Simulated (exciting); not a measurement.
## Energy of I along an even scaling of the cell

System: I (Fmmm, 1 atom in the cell).
Method: Kohn-Sham DFT of a periodic cell, PBEsol, all-electron LAPW+lo, shipped species files, no spin polarisation (exciting sodium).

The 7 runs differ only in the geometry, by an even scaling of the cell at fixed fractional positions. The structure derives from a Materials Project entry.

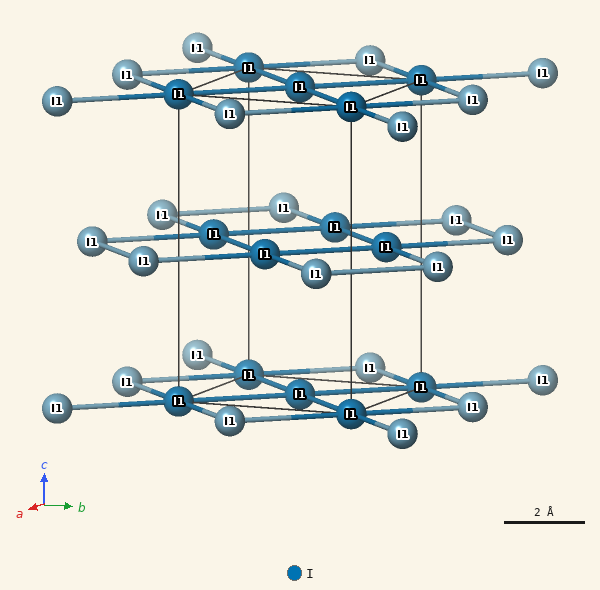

Figure 1. The structure of run 4 (ball-and-stick view of the cell 4 times as large as that of the calculation, set on its symmetry axes, seen slightly off an axis; neighbours outside the cell are drawn fainter; atoms are numbered from 1 in the order of the input).

**Input of run 4**
```
<input>
  <title>I</title>
  <structure speciespath="./" tshift="false">
    <crystal scale="1">
      <basevect>0.000000000000 4.470336957185 7.388527041307</basevect>
      <basevect>4.142743530015 0.000000000000 7.388527041307</basevect>
      <basevect>4.142743530015 4.470336957185 0.000000000000</basevect>
    </crystal>
    <species speciesfile="I.xml" rmt="2.3">
      <atom coord="0.000000000000 0.000000000000 0.000000000000"/>
    </species>
  </structure>
  <groundstate do="fromscratch" ngridk="9 9 9" rgkmax="9" gmaxvr="14" lmaxapw="10" lmaxmat="10" lmaxvr="8" xctype="GGA_PBE_SOL" stype="Fermi Dirac" swidth="0.00183747" nempty="8" ValenceRelativity="iora*" epsengy="1e-05" epspot="1e-05" maxscl="60" tforce="true" outputlevel="normal"/>
</input>
```

Command:
```bash
OMP_NUM_THREADS=1 exciting_smp
```

Lattice vectors (Å) and fractional positions of run 4:
```
   0.000000    2.365600    3.909840
   2.192245    0.000000    3.909840
   2.192245    2.365600    0.000000
I   0.000000  0.000000  0.000000
```

Run 6 has the same physical settings and fractional positions; its lattice vectors (Å) are:
```
   0.000000    2.396730    3.961291
   2.221094    0.000000    3.961291
   2.221094    2.396730    0.000000
```

**Results, with one run withheld**

| run | volume per atom (Å³) | free energy per atom, from the lowest run given (meV) |
| --- | --- | --- |
| 1 | 38.120 | 0.00 |
| 2 | 38.931 | 0.30 |
| 3 | 39.742 | 3.33 |
| 4 | 40.553 | 9.55 |
| 5 | 41.364 | 17.23 |
| 6 | 42.175 | ? |
| 7 | 42.986 | 39.14 |

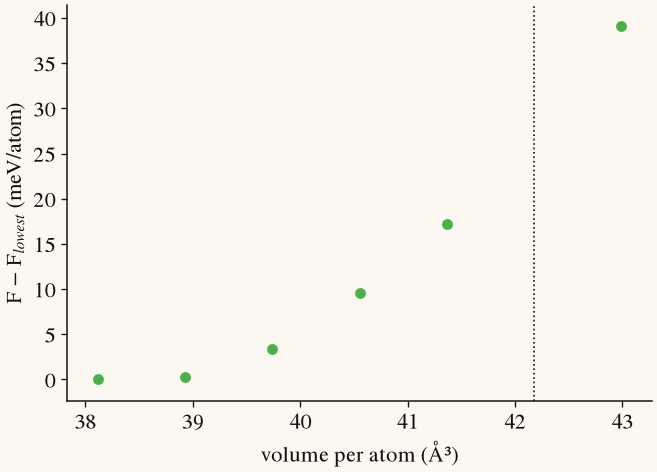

Figure 2. Free energy per atom of the runs given; the dotted line marks run 6.

Fit the runs given and predict run 6.

A cubic polynomial in V^(−2/3) (the Birch–Murnaghan form), fitted to the 6 runs given, misses them by at most 0.25 meV per atom. With x = V^(−2/3) − 0.08517 Å⁻², it reads F = 6.7159 − 5304 x + 9.8418e+05 x² + 8.2852e+06 x³ (meV per atom). At run 6 it gives 27.39 meV per atom, and the run itself gives 27.83. The fit has its minimum at 38.452 Å³ per atom, where V d²F/dV² gives 29.9 GPa. Cell shape and fractional positions are held, so this is the stiffness under even scaling; the relaxed bulk modulus wasn't computed and can be far lower in a crystal of layers, chains or molecules like this one.

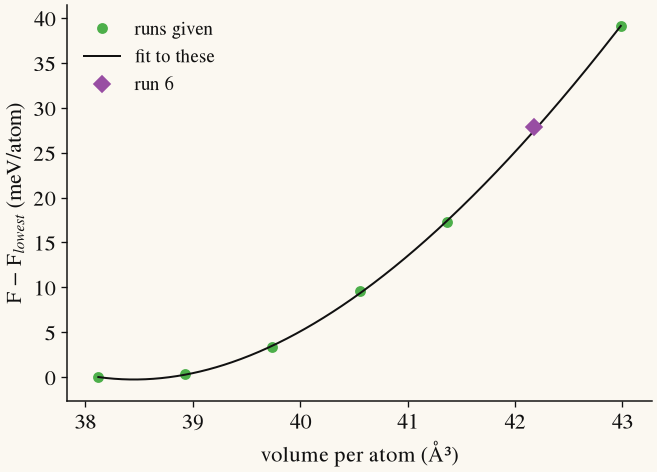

Figure 3. The fit and the withheld run.

**Some lines of the output (run 6)**
```
[...]
 Fermi energy                               :         0.10043292
 DOS at Fermi energy (states/Ha/cell)       :        19.17146299
 Absolute change in total energy   (target) :  0.574924E-04  ( 0.100000E-04)
 Total energy                               :     -7116.09847784
 DOS at Fermi energy (states/Ha/cell)       :        19.17146438
 Absolute change in total energy   (target) :  0.129575E-04  ( 0.100000E-04)
 Total energy                               :     -7116.09847850
 DOS at Fermi energy (states/Ha/cell)       :        19.17146600
 Absolute change in total energy   (target) :  0.658076E-06  ( 0.100000E-04)
 Total energy                               :     -7116.09847851
 DOS at Fermi energy (states/Ha/cell)       :        19.17146581
 Absolute change in total energy   (target) :  0.117088E-07  ( 0.100000E-04)
 Total energy                               :     -7116.09847841
 DOS at Fermi energy (states/Ha/cell)       :        19.17146570
```

Notes: The cell holds an odd number of electrons but the run has no spin polarisation.

Wall times: PBEsol single point, 1.9 min; PBEsol equation of state (6 runs), 95 s to 2.4 min each. They ran on one thread of Arm Neoverse V2. The times give a sense of scale, and aren't a controlled comparison. The hosts were shared with other jobs.
